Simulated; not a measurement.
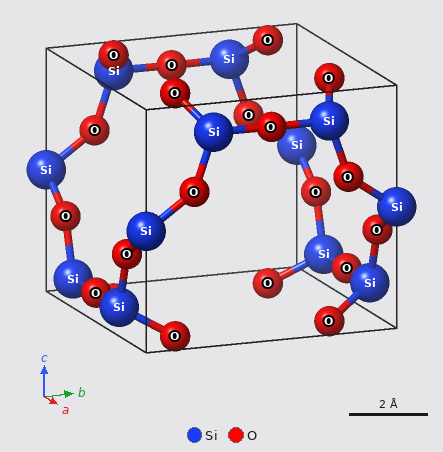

Starting structure of a crystal of SiO$_{2}$ (built on the database structure type). A ball-and-stick model of the cell of the calculation, seen slightly off an axis.

Level of theory: DFT, r2SCAN, plane waves, PAW.

The input:
```yaml
crystal:
  lattice:
    - [6.960757505, 0.0, 0.0]
    - [0.0, 6.960757505, 0.0]
    - [0.0, 0.0, 6.4714750762]
  atoms:
    - { symbol: Si, position: [0.2692076106, 0.0, 0.11935984] }
    - { symbol: Si, position: [0.0, 0.7307923894, 0.88064016] }
    - { symbol: Si, position: [0.0, 0.2692076106, 0.88064016] }
    - { symbol: Si, position: [0.7307923894, 0.0, 0.11935984] }
    - { symbol: Si, position: [0.0, 0.0, 0.5] }
    - { symbol: O, position: [0.1926319449, 0.0, 0.357169057] }
    - { symbol: O, position: [0.0, 0.8073680551, 0.642830943] }
    - { symbol: O, position: [0.0, 0.1926319449, 0.642830943] }
    - { symbol: O, position: [0.8073680551, 0.0, 0.357169057] }
    - { symbol: O, position: [0.1921435644, 0.1921435644, 0.0] }
    - { symbol: O, position: [0.1921435644, 0.8078564356, 0.0] }
    - { symbol: O, position: [0.8078564356, 0.1921435644, 0.0] }
    - { symbol: O, position: [0.8078564356, 0.8078564356, 0.0] }
    - { symbol: O, position: [0.5, 0.0, 0.1208070086] }
    - { symbol: O, position: [0.0, 0.5, 0.8791929914] }
kpoints:
  mp_grid: { grid: [4, 4, 4] }
hamiltonian:
  xc: r2scan
scf:
  occupations: { method: fermi_dirac, width: 0.02 }
relax:
  f_tol: 0.005
  cell: {}
```

What does the optimiser find from here?

Answer. Over 4 accepted moves (6 points after the start) the energy falls by 79.2 meV per cell of the calculation. Largest force component: 0.29 eV/Å at the start, 0.0019 eV/Å at the end. Pressure: −3.01 GPa at the start and 0.01 GPa at the end. The line search rejected the trial step at point 3 of the run, counted from 0. At 1 point the geometry stayed and the basis and grid were re-selected for the new cell (energy shift of 1.9 meV per cell of the calculation at most each time). The largest moves relative to the cell, 0.009 Å, are those of O10, O11, O12 and O13. O10 goes along [−1 −1 0]. By element the largest moves are O 0.009 Å, Si 0.001 Å. The volume changes by −2.2 %, with a = b 6.961 → 6.911 Å (−0.7 %), c 6.471 → 6.420 Å (−0.8 %). Near-neighbour distances that change, for instance: Si1–O10 1.635 → 1.620 Å, Si1–O6 1.629 → 1.614 Å, Si1–O14 1.607 → 1.594 Å. The space group stays P-4m2 (No. 115).

Cost: the r2SCAN relaxation behind this (15 atoms in its input) needed 13 s on one NVIDIA H100 GPU, with 2 threads of AMD EPYC 7R13 (Zen 3). The host was shared, and the program was a development build.
